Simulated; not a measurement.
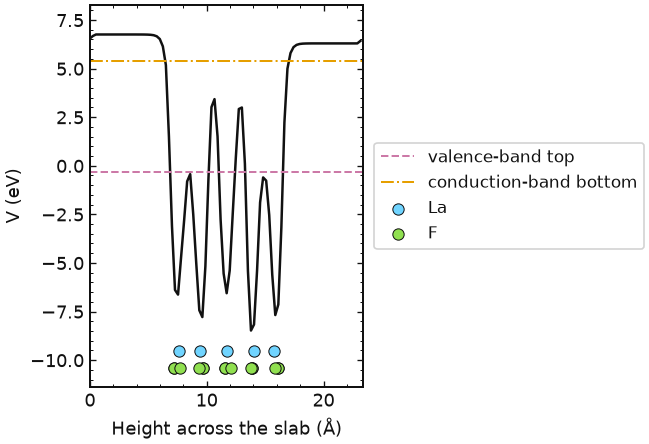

Plane-averaged electrostatic potential energy of an electron across the slab; circles at the bottom mark the heights of the atoms.

System: a (112) slab cut from LaF3 (I4/mmm), ended by LaF₃ planes, 20 atoms in the cell.

```
La F
1.0
     4.28894    0.00000    0.00000
     0.00000    5.44519    0.00000
     0.00000    0.00000   23.41479
La F
5 15
Direct
  0.78038 0.50000 0.32536
  0.33908 0.00000 0.40123
  0.83274 0.50000 0.50152
  0.21561 0.00000 0.59966
  0.77497 0.50000 0.67472
  0.23963 0.26750 0.30865
  0.23963 0.73250 0.30865
  0.72401 0.00000 0.32820
  0.87309 0.75027 0.41393
  0.87309 0.24973 0.41393
  0.39873 0.50000 0.39709
  0.36532 0.25707 0.49235
  0.36532 0.74293 0.49235
  0.90463 0.00000 0.51612
  0.67269 0.74093 0.59293
  0.67269 0.25907 0.59293
  0.14838 0.50000 0.58952
  0.29131 0.27525 0.68687
  0.29131 0.72475 0.68687
  0.81953 0.00000 0.67711
```

DFT r2SCAN, scalar-relativistic, plane waves, PAW, no spin polarisation, 6×5×1 k mesh, 500 eV cutoff, Gaussian smearing of 0.05 eV.

What are the ionisation potential and the electron affinity of the slab?

Answer. From the vacuum level at the right face the ionisation potential is 6.60 eV and the electron affinity 0.93 eV; at the left face they are 7.06 and 1.39 eV. The slab's gap, their difference before rounding, is 5.67 eV.

How thick are slab and vacuum?

Answer. The outermost atoms are 8.9 Å apart, which leaves 14.6 Å of vacuum in a cell 23.4 Å high.

Timing: the r2SCAN single point behind this (20 atoms in its input) took 3.1 min on 4 threads of Intel Xeon Platinum 8488C (Sapphire Rapids), with a peak memory of 5 GiB. Command: `dft run input.yaml --threads 4 --pin off --max-ram 10240MiB --backend cpu --events-out ev --progress --plain --runs-dir out`. The host was shared, so the time is rough. The program was a development build.
